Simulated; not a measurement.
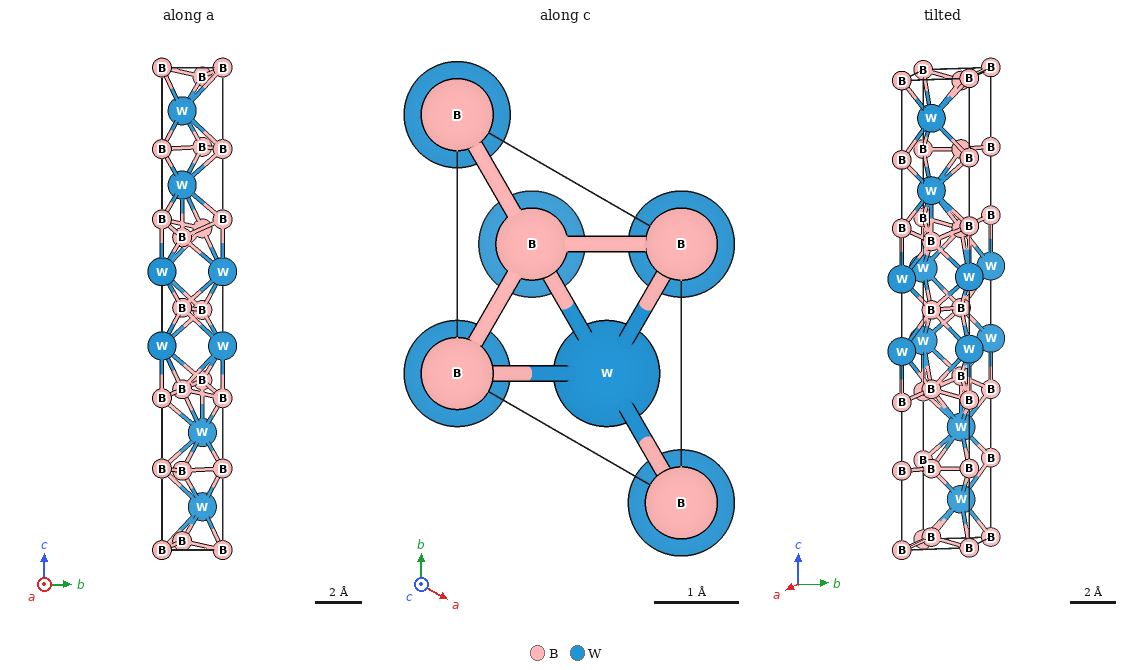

We look at a ball-and-stick model of the crystal along the a axis, along the c axis and slightly off an axis. The conventional unit cell is outlined; an atom on or near a face, edge or corner is repeated at each equivalent position.

### Determine the stoichiometry.

B$_{5}$W$_{2}$. The cell holds 15 B, 6 W, counting shared atoms by their share.

### Lattice type?

Rhombohedral (trigonal R) lattice; the crystal system is trigonal.

The initial geometry was a structure as deposited in the Crystallography Open Database. The picture shows the end point of a geometry optimisation with DFT r2SCAN, scalar-relativistic, plane waves, PAW.

Timing: the r2SCAN cell relaxation behind this needed 6.7 min of wall time on one thread of AMD EPYC 7R43 (Zen 3). Shared host; development build.
